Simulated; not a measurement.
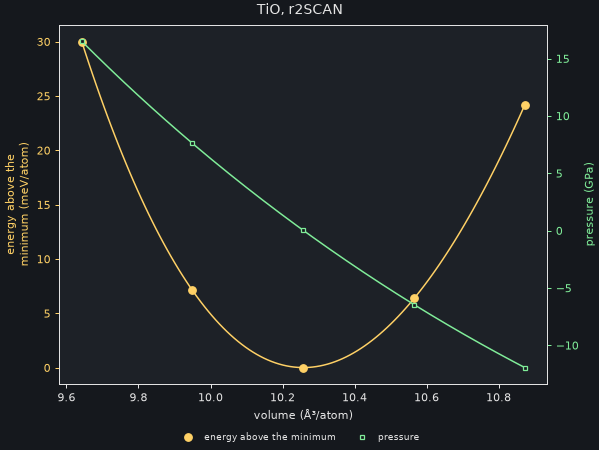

Plotted: energy above the minimum and pressure against volume for TiO, space group P-62m (No. 189).

Structure:
```
CELL_PARAMETERS angstrom
4.98012 0.00000 0.00000
-2.49006 4.31291 0.00000
0.00000 0.00000 2.86542
ATOMIC_POSITIONS crystal
Ti 0.66667 0.33333 0.50000
Ti 0.33333 0.66667 0.50000
Ti 0.00000 0.00000 0.00000
O 0.60577 0.60577 0.00000
O 0.39423 0.00000 0.00000
O 0.00000 0.39423 0.00000
```

Computed with an electronic-structure code: third-order Birch-Murnaghan fit to density functional energies at scaled volumes of the given relaxed cell, shape and atoms relaxed at each volume (as far as symmetry leaves them free); energies count from the fitted minimum; plane waves with PAW datasets, Γ-centred k mesh. Level: r2SCAN, no spin polarisation.

```tsv
setting	value
wave cutoff	500 eV
k mesh	12×12×12
occupations	Gaussian
smearing width	0.1 eV
```

Q: Give the fitted equation-of-state parameters.

A: A third-order Birch–Murnaghan fit gives V0 = 10.26 Å³/atom, B0 = 233 GPa and B′ = 4.4.

Q: Read off the course of the pressure.

A: It falls from 16.52 GPa at volume 9.642 Å³/atom to −11.95 GPa at 10.873 Å³/atom, and changes sign near 10.26 Å³/atom.

Note: no spin polarisation, a magnetic state may lie lower.

Wall-clock times with 6 atoms in the input, where recorded: r2SCAN fixed-volume relaxation (4 runs), 2.1 to 2.5 min each; r2SCAN cell relaxation, 2.7 min. They ran on one thread of Intel Xeon Platinum 8259CL (Skylake/Cascade Lake). This isn't a like-for-like benchmark. The hosts were shared with other jobs. The program was a development build.
